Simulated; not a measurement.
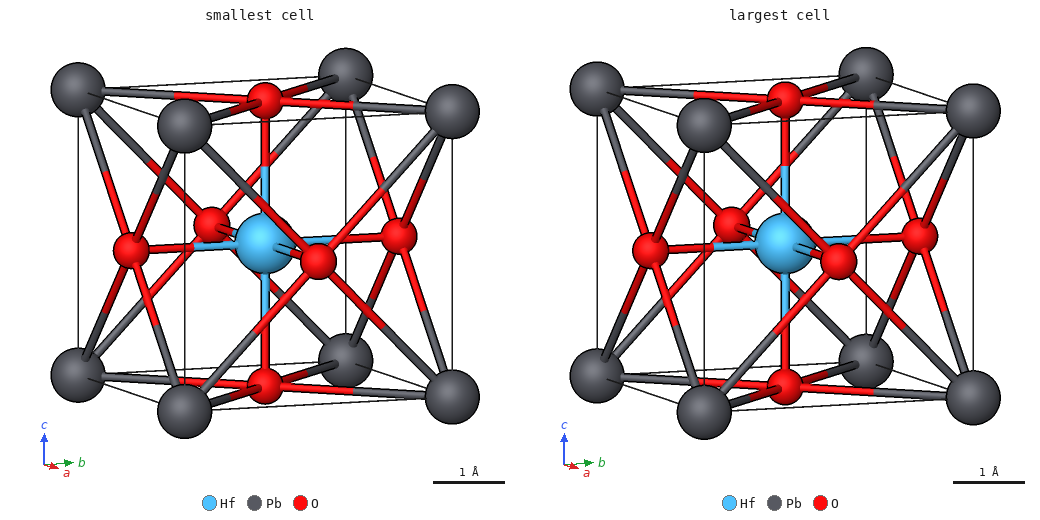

HfPbO₃, cubic perovskite, space group Pm-3m (No. 221), relaxed (cell and atoms, zero pressure) with four choices of dispersion term on top of PBEsol; the smallest and the largest of the relaxed conventional cells are drawn to one scale (sticks follow a distance rule). The start was a structure listed in the Materials Project. It needn't be the stable form of this composition.

Alike in all runs: unnamed code; functional PBEsol; potentials built-in PAW; cutoff 420 eV; k mesh 7 × 7 × 7 on the run's cell of 5 atoms; occupations fermi-dirac, width 0.05 eV; no spin polarisation; no spin-orbit coupling.

| level | volume (Å³/atom) | a (Å) | gap (eV) |
| --- | --- | --- | --- |
| D3(BJ) | 13.76 | 4.097 | 2.77 |
| D3(BJ)-ATM | ? | ? | ? |
| none | 13.98 | 4.119 | 2.71 |
| D4 | 13.86 | 4.107 | 2.74 |

Q: What does D3(BJ)-ATM give?

A: Volume 13.79 Å³/atom; a 4.100 Å; gap 2.76 eV. That is between D3(BJ) and D4 in volume.

Q: Order the levels by the relaxed volume, smallest first.

A: D3(BJ) (13.76 Å³/atom), D3(BJ)-ATM (13.79 Å³/atom), D4 (13.86 Å³/atom), none (13.98 Å³/atom). Rows within a few tenths of a per cent can't be told apart.

Gaps are the least found on the k-mesh, which misses some points of high symmetry; where the band edges lie there, the true gap is smaller, at times by an eV.

Caveat: the plane-wave basis is chosen anew once the cell has moved, so the energies of steps on either side of that aren't comparable; spin-orbit coupling is left out, which shifts the gaps of compounds of heavy elements; semilocal functionals give gaps below the measured ones.

Timing: 4 timed runs behind this (inputs of 5 atoms) took 13 to 16 s of wall time each, on 2 threads of Arm Neoverse V2. Among them: PBEsol cell relaxation, 13 s; PBEsol+D3(BJ) cell relaxation, 14 s; PBEsol+D4 cell relaxation, 16 s. Launch command: `dft run input.yaml --threads 2 --pin off --max-ram 5632MiB --backend cpu --events-out ev --progress --plain --runs-dir out`. The times give a sense of scale, and aren't a controlled comparison. The hosts were shared, so the times are rough. The program was a development build.
